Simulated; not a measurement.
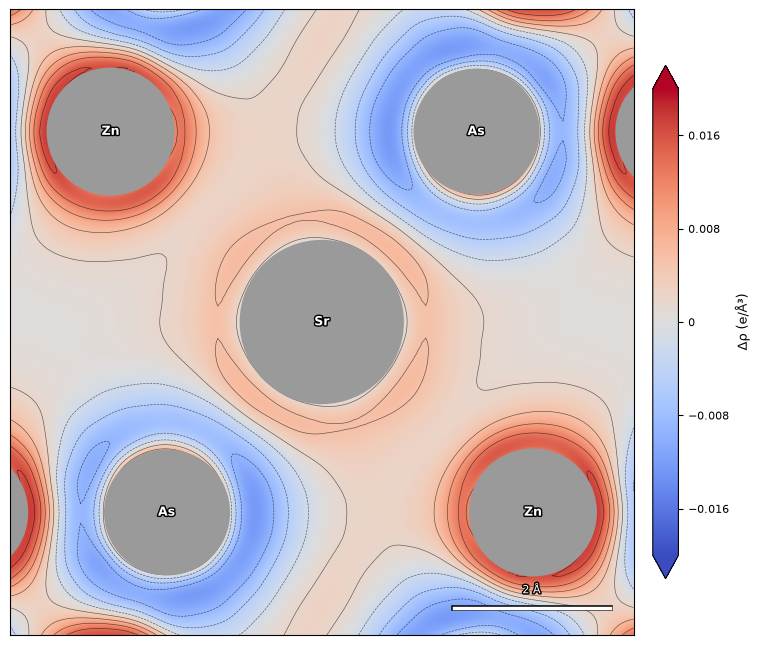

SrZn₂As₂: difference of two self-consistent densities at the same geometry, ρ(LDA) − ρ(r2SCAN), on the (110) plane of the conventional cell. Grey discs cover the cores, where the PAW densities can't be compared. Cores are masked to 1.0 Å (Sr), 0.8 Å (Zn) and 0.8 Å (As).

Space group P-3m1. The cell comes from a database of computed structures, not from a measurement.

Both runs: unnamed code, scalar-relativistic, plane waves and PAW, cutoffs of 420 and 500 eV, same k-points and PAW files (made with PBE).

Q: How does the change of level move the electrons?

A: Against r2SCAN, and outside the masked cores, the largest gain lies at the edge of the masked core of Zn, and the largest loss, 0.012 e/Å³, lies 1.1 Å from an arsenic nucleus and 1.7 Å from a zinc one. Bader charges are Sr +1.43, Zn +0.56 and As −1.27 e with r2SCAN and Sr +1.32, Zn +0.41 and As −1.07 e with LDA. At this volume the pressure is 0 GPa with r2SCAN and −4 GPa with LDA. The gap on the mesh is 0.72 eV with r2SCAN and 0.17 eV with LDA.

Timing: of two timed runs behind this (inputs of 5 atoms), the shorter needed 47 s of wall time and the longer 76 s, on 2 threads of Arm Neoverse N1. The hosts were shared with other jobs. The program was a development build.
